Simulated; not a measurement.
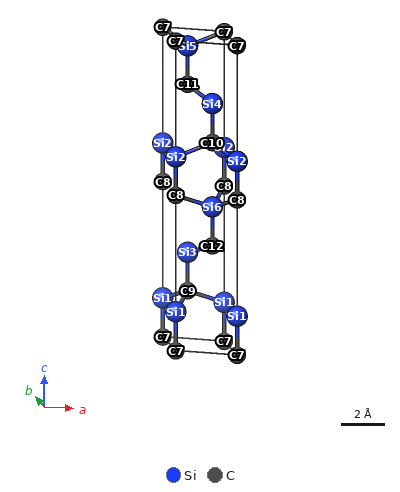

The input geometry (ball-and-stick view of the cell of the calculation, seen slightly off an axis; atoms are numbered from 1 in the order of the input). Near neighbours in the crystal (not all of them lie inside the picture): Si has 4 C at 1.87 to 1.90 Å; C has 4 Si at 1.87 to 1.90 Å.

Single-point calculation, with input and output: SiC

- system: SiC (P3m1, 12 atoms in the cell)
- method: DFT PBE, scalar-relativistic, plane waves, PAW, PAW set soft_1, no spin polarisation

The structure derives from an entry of the Crystallography Open Database. Figures and captions count atoms from 1; the log counts them from 0 in places.

### Output
```
Engine: dft, aarch64-unknown-linux-gnu
Pseudopotentials: kind: paw
Pseudopotential: Si, paw, valence charge 4, recommended cutoff 420 eV (normal), [file]
Pseudopotential: C, paw, valence charge 4, recommended cutoff 420 eV (normal), [file]
Functional definition: PBE
  parameter kappa = 0.804
  parameter beta = 0.06672455060314922
  exchange = pbe_x(kappa = kappa, mu = beta*pi^2/3)
  correlation = pbe_c(beta = beta)
Crystal: 12 atoms, lattice volume = 122.865 Å³
Basis set: ecut = 520 eV, 3321 PW (Γ), exchange–correlation on 48×48×240 points (8 copies of the dense FFT grid, shifted against one another)
Bands: 36, of which v1, the nominal top of the filled ones, is band 24 counted from 1 (23 counted from 0)
Symmetry: 6 space group operations
Space group: P3m1 (ITA 156), of the structure as read, at distance tolerance 5.0e-5 Å
k-points: 38 of 288 (time reversal used)
Non-local potential: Si, projectors of the file, l = 0: 2, l = 1: 2, l = 2: 1
Non-local potential: C, projectors of the file, l = 0: 2, l = 1: 2, l = 2: 1
PAW form: soft (Blöchl's): semilocal exchange-correlation on the pseudo side does not see the compensation charge
PAW one-centre angular grid: Si, 110 points (default); XC on 64 Gauss nodes
PAW one-centre angular grid: C, 110 points (default); XC on 64 Gauss nodes
Initial density: superposition of atomic densities (chi_scale 0.1, normalization cell, long waves kept (reshape's long-wave potential 0.00 eV rms))
Initial wavefunctions: pseudopotential atomic-orbital guess
Functional: x = pbe(κ = 0.804, μ = 0.2195149727645171), c = pbe(β = 0.06672455060314922)
SCF iter   1: F=—  HF=-5332.090959 eV  |F-HF|=—  |Δ(HF+E_count)|=         —  Δρ=1.40e-1  dr2=2.95e1  ethr=3.10e-3  ⟨swp⟩=7.2  Hψ=7405  notcnv=0  defer=12
preconditioner: auto → none  [insulator: Δε(μ)=3.807 eV  Ē_g=12.873 eV  σ=0.050 eV  W_gap=1.00  n_scr=10 (ndim 8)  ℏωp=23.2 eV  f_vac=0.000  D(μ)=0.00/eV (n_scr^D=0)  ε∞_Penn≈4.3]
SCF iter   2: F=—  HF=-5323.087914 eV  |F-HF|=—  |Δ(HF+E_count)|=    9.00e0  Δρ=3.52e-2  dr2=1.09e0  ethr=3.10e-3  ⟨swp⟩=4.3  Hψ=3489  notcnv=0  defer=272
SCF iter   3: F=—  HF=-5322.923845 eV  |F-HF|=—  |Δ(HF+E_count)|=   1.64e-1  Δρ=1.26e-2  dr2=1.00e-1  ethr=2.27e-3  ⟨swp⟩=2.8  Hψ=2118  notcnv=0  defer=272
SCF iter   4: F=—  HF=-5322.925986 eV  |F-HF|=—  |Δ(HF+E_count)|=   2.14e-3  Δρ=1.14e-3  dr2=5.46e-3  ethr=2.09e-4  ⟨swp⟩=3.1  Hψ=2035  notcnv=0  defer=272
SCF iter   5: F=—  HF=-5322.924633 eV  |F-HF|=—  |Δ(HF+E_count)|=   1.35e-3  Δρ=4.16e-4  dr2=1.64e-4  ethr=1.14e-5  ⟨swp⟩=2.0  Hψ=1762  notcnv=0  defer=272
SCF iter   6: F=—  HF=-5322.924689 eV  |F-HF|=—  |Δ(HF+E_count)|=   5.53e-5  Δρ=9.06e-5  dr2=9.68e-6  ethr=3.42e-7  ⟨swp⟩=2.0  Hψ=1885  notcnv=0  defer=272
SCF iter   7: F=—  HF=-5322.924691 eV  |F-HF|=—  |Δ(HF+E_count)|=   2.54e-6  Δρ=2.46e-5  dr2=8.21e-7  ethr=2.02e-8  ⟨swp⟩=2.1  Hψ=2013  notcnv=0  defer=272
SCF iter   8: F=—  HF=-5322.924691 eV  |F-HF|=—  |Δ(HF+E_count)|=   5.92e-8  Δρ=8.65e-6  dr2=1.16e-7  ethr=2.08e-10  ⟨swp⟩=20.3  Hψ=13302  notcnv=0
SCF iter   9: F=-5322.924691 eV  HF=-5322.924691 eV  |F-HF|=3.55e-9  |Δ(HF+E_count)|=   2.04e-8  Δρ=2.46e-6  dr2=4.88e-9  ethr=2.08e-10  ⟨swp⟩=8.9  Hψ=7844  notcnv=0
SCF 1 converged in 9 iterations: F = -5322.924691 eV  dr2 = 4.88e-9
  greatest PAW one-centre occupation: 0.649 electrons in one spin orbital (limit 2), on the C atom at site 7 (counted from 0), in its partial waves of l = 0
SCF converged after 9 iterations
Free energy (F): -5322.924691 eV
Harris-Foulkes:  -5322.924691 eV  (|F-HF|=3.55e-9)
Internal energy: -5322.924691 eV  (E = F + TS)
E sigma→0 (E₀):  -5322.924691 eV
Fermi energy:    10.671657 eV
--- Per-component energies (eV) ---
  E_band       = 177.073869
  E_kinetic    = 803.370348
  E_local      = -570.294080  (includes V_loc(G=0)·N_el)
  E_nonlocal   = 271.728632
  E_hartree    = 191.247903
  E_xc         = -635.136824
  E_vxc        = -653.636565  (∫ρ·V_xc dr)
  E_paw        = -3670.127757  (= ΣΔE_a)
  E_vpaw       = -56.589552  (= ΣTr[D̂ρ^β])
  E_aug_tail   = 0.000076  (compensation charges beyond the density's cutoff)
  E_ewald      = -1713.712988
  E_smearing   = -0.000000  (= −TS)
  E_closure    = 0.000000  (closes the sum)
  Σ components = -5322.924691   (vs F -5322.924691, Δ=0.00e0)
--- Forces (eV/Å), atoms counted from 1 ---
  atom   1  Si     0.00000000    -0.00000000    -0.01133011
  atom   2  Si     0.00000000     0.00000000     0.01338702
  atom   3  Si     0.00000000    -0.00000000    -0.00593161
  atom   4  Si     0.00000000     0.00000000     0.02253397
  atom   5  Si     0.00000000     0.00000000    -0.00086587
  atom   6  Si     0.00000000    -0.00000000     0.02057614
  atom   7  C      0.00000000    -0.00000000     0.45044470
  atom   8  C     -0.00000000     0.00000000    -0.45932526
  atom   9  C      0.00000000     0.00000000    -0.43131805
  atom  10  C      0.00000000    -0.00000000     0.41756647
  atom  11  C     -0.00000000    -0.00000000    -0.44619394
  atom  12  C      0.00000000     0.00000000     0.43043735
  max |Σ_I F_I| component: 1.92e-5 eV/Å
--- Stress (GPa, compression-positive) ---
        5.641639      -0.000000       0.000000
        0.000000       5.641639      -0.000000
        0.000000      -0.000000       5.645637
  P = ⅓ Tr σ = 5.6430 GPa (56.430 kbar)
--- Band table (eV; the first three rows and the last of 38) ---
  k-point 0: bands = ["-5.8844", "-5.3597", "-5.3229", "-3.8138", "-3.7840", "-2.2774", "1.0090", "3.3795", "3.4188", "7.2232", "7.2510", "8.5063", "8.5063", "8.6927", "8.6927", "8.8011", "8.8011", "9.2792", "9.2792", "9.3597", "9.3597", "9.6231", "9.6611", "9.6611", "14.9226", "15.0897", "15.5029", "16.0112", "16.0509", "16.4107", "16.6334", "16.6334", "16.8687", "16.8687", "17.0856", "17.1650"]
  k-point 1: bands = ["-5.7501", "-5.7454", "-4.7170", "-4.6395", "-2.8326", "-2.8267", "1.7794", "1.7849", "5.2656", "5.3333", "8.5618", "8.5618", "8.5692", "8.5692", "8.8879", "8.8968", "8.9740", "8.9740", "9.0646", "9.0646", "9.5602", "9.5602", "9.5703", "9.5703", "14.9829", "14.9934", "15.7185", "15.7484", "16.4008", "16.4136", "16.7153", "16.7153", "16.7398", "16.7398", "17.0706", "17.1155"]
  k-point 2: bands = ["-5.7628", "-5.2399", "-5.2027", "-3.6999", "-3.6699", "-2.1751", "1.1210", "3.4589", "3.4986", "7.1727", "7.2097", "7.8209", "8.0927", "8.1943", "8.2660", "8.5081", "8.5901", "8.8296", "8.9129", "9.1845", "9.2163", "9.2481", "9.5463", "9.6136", "15.2155", "15.4156", "15.6436", "16.0974", "16.2319", "16.3268", "16.4946", "16.6906", "16.9138", "16.9413", "17.0469", "17.1030"]
  k-point 37: bands = ["-1.3038", "-1.2993", "-1.1699", "-1.1644", "-1.1292", "-1.1205", "2.1592", "2.1763", "2.3253", "2.3384", "2.7181", "2.7371", "3.8019", "3.8580", "4.3476", "4.3875", "4.7684", "4.7955", "6.5745", "6.6057", "6.9758", "7.0349", "7.3597", "7.4143", "13.3123", "13.3514", "13.9809", "14.0591", "15.1355", "15.2140", "17.0514", "17.0560", "18.2565", "18.3699", "18.9894", "19.0401"]
```

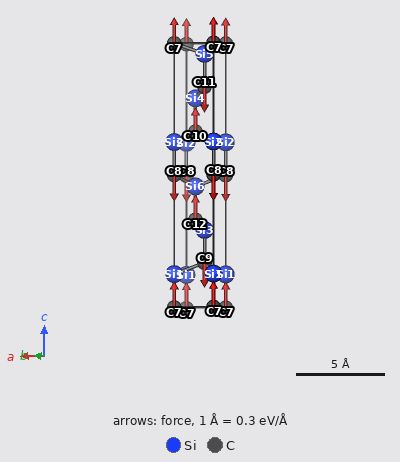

Forces on the atoms as red arrows (ball-and-stick view of the cell of the calculation, seen at an oblique angle; atoms are numbered from 1 in the order of the input); the smallest are left out. The largest act on C8 (0.46 eV/Å); C7, C11 (0.45 eV/Å); C9, C12 (0.43 eV/Å); C10 (0.42 eV/Å). The geometry is not a stationary point of this energy.

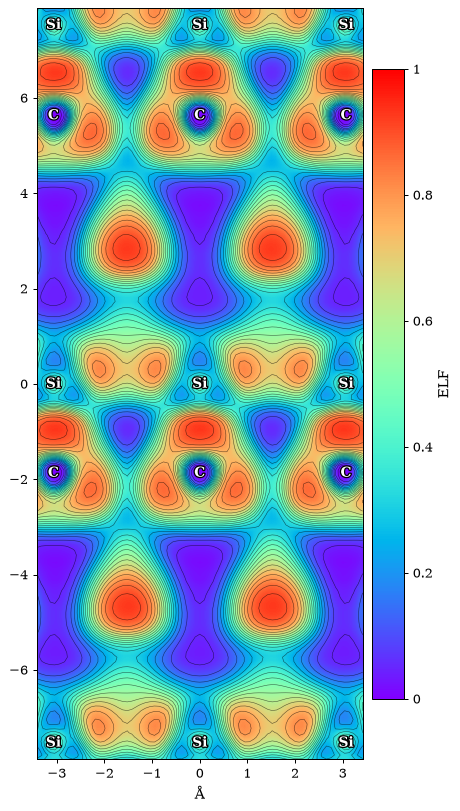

Electron localisation function on the (100) plane of the conventional cell. Si–C (1.87 Å): the ELF peaks at about 0.95 between the atoms (a covalent bond). The plotted fields are those of the smooth pseudo-waves, so they aren't physical inside the PAW spheres.

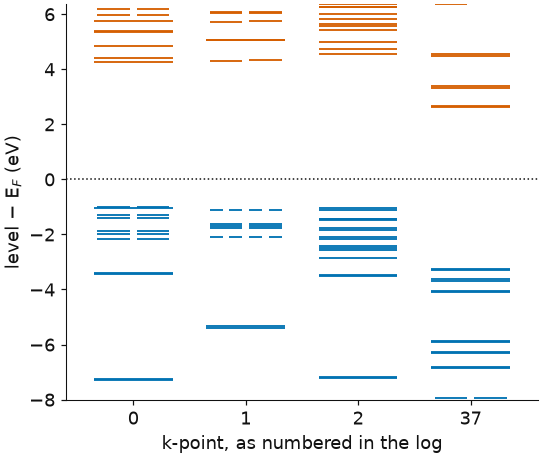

Kohn–Sham levels near the Fermi level (dotted) at the few k-points that the log prints; levels within 0.02 eV of each other stand side by side. Among these points the highest filled and lowest empty levels are 3.65 eV apart; the gap on the full mesh, 2.02 eV, has an edge at a point that isn't printed.

This output came from the following input.

### Input
```yaml
crystal:
  lattice:
    - [3.0692496138, 0.0, 0.0]
    - [-1.5346248069, 2.6580481361, 0.0]
    - [0.0, 0.0, 15.0602705466]
  atoms:
    - { symbol: Si, position: [0.0, 0.0, 0.1250405817] }
    - { symbol: Si, position: [0.0, 0.0, 0.6250393361] }
    - { symbol: Si, position: [0.3333333333, 0.6666666667, 0.2918410209] }
    - { symbol: Si, position: [0.6666666667, 0.3333333333, 0.7917935669] }
    - { symbol: Si, position: [0.3333333333, 0.6666666667, 0.9583303597] }
    - { symbol: Si, position: [0.6666666667, 0.3333333333, 0.4582887901] }
    - { symbol: C, position: [0.0, 0.0, 0.9987138814] }
    - { symbol: C, position: [0.0, 0.0, 0.5006630044] }
    - { symbol: C, position: [0.3333333333, 0.6666666667, 0.1677389114] }
    - { symbol: C, position: [0.6666666667, 0.3333333333, 0.6659201616] }
    - { symbol: C, position: [0.3333333333, 0.6666666667, 0.834254395] }
    - { symbol: C, position: [0.6666666667, 0.3333333333, 0.3323759906] }
basis:
  ecutwfc: 520.0
kpoints:
  mp_grid: { grid: [12, 12, 2] }
hamiltonian:
  xc: pbe
  pseudopotentials: { kind: paw, paw: { folder: soft_1 } }
scf:
  occupations: { method: gaussian, width: 0.05 }
output:
  forces: true
  stress: true
  eigenvalues: true
  write_density: true
  write_potential: true
  elf: true
  volumetric_format: npy
```

Launch command:
```bash
dft run input.yaml --threads 4 --pin off --max-ram 8192MiB --backend cpu --events-out ev --progress --plain --runs-dir out
```

### Key numbers

| quantity | value |
| --- | --- |
| outcome | converged |
| space group (tolerance 0.01 Å) | P3m1 (156) |
| electrons treated | 48 |
| free energy | −5322.9247 eV |
| Fermi energy | 10.672 eV |
| gap on the k-point mesh | 2.02 eV |
| pressure | 5.64 GPa |
| largest force (length of the vector) | 0.459 eV/Å |
| hardware | 4 threads of Arm Neoverse N1, 98 GiB of memory available, shared host |
| wall time | 14 s (CPU time 54 s) |
| peak memory | 0.52 GiB |

The cell is under a pressure of 5.6 GPa at this level, so it is not at its volume of zero pressure.
